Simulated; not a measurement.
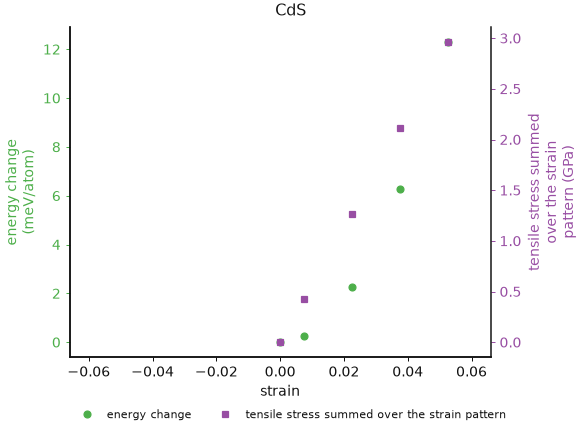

Plotted: energy change and tensile stress summed over the strain pattern against strain for CdS, space group F-43m (No. 216).

The given structure:
```yaml
crystal:
  lattice:
    - [0.00000, 2.91000, 2.91000]
    - [2.91000, 0.00000, 2.91000]
    - [2.91000, 2.91000, 0.00000]
  atoms:
    - { symbol: Cd, position: [0.00000, 0.00000, 0.00000] }
    - { symbol: S, position: [0.75000, 0.75000, 0.75000] }
```

Calculation: homogeneous strain of a crystal along one Voigt pattern with engineering shear, fractional coordinates fixed, by plane-wave density functional theory with PAW datasets, free energies less that of the undisturbed cell; scalar-relativistic. Level: PBE, no spin polarisation.

- wave cutoff: 420 eV
- k mesh: 8×8×8
- occupations: Gaussian
- smearing width: 0.05 eV
- k shift: (0, 0, 0) (mesh steps)
- start: as given
- strain pattern: (0, 0, 0, 0, 1, 0) (xx yy zz yz xz xy with engineering shear)

The points at strain −0.045, −0.015, 0.03 and 0.06 follow from computed ones by symmetry.

The points at strain −0.0600, −0.0450, −0.0300, −0.0150, 0.0150, 0.0300, 0.0450 and 0.0600 are left out of the plot. What values does the calculation give there?

```json
{"strain": "-0.0600", "energy change (meV/atom)": "16.08", "tensile stress summed over the strain pattern (GPa)": "-3.391"}
{"strain": "-0.0450", "energy change (meV/atom)": "9.03", "tensile stress summed over the strain pattern (GPa)": "-2.537"}
{"strain": "-0.0300", "energy change (meV/atom)": "4.01", "tensile stress summed over the strain pattern (GPa)": "-1.689"}
{"strain": "-0.0150", "energy change (meV/atom)": "1.00", "tensile stress summed over the strain pattern (GPa)": "-0.844"}
{"strain": "0.0150", "energy change (meV/atom)": "1.00", "tensile stress summed over the strain pattern (GPa)": "0.844"}
{"strain": "0.0300", "energy change (meV/atom)": "4.01", "tensile stress summed over the strain pattern (GPa)": "1.689"}
{"strain": "0.0450", "energy change (meV/atom)": "9.03", "tensile stress summed over the strain pattern (GPa)": "2.537"}
{"strain": "0.0600", "energy change (meV/atom)": "16.08", "tensile stress summed over the strain pattern (GPa)": "3.391"}
```

Keep in mind: reference crystal is not relaxed.

Time and hardware: 8 of the runs behind this (PBE single point; inputs of 2 atoms) took 2.9 to 6.3 s of wall time each (median 6.2 s), on one thread of Arm Neoverse V1. Launch command: `dft run input.yaml --threads 1 --pin off --max-ram 2560MiB --backend cpu --events-out ev --progress --plain --runs-dir out`. The hosts were shared, so the times are rough. The program was a development build.
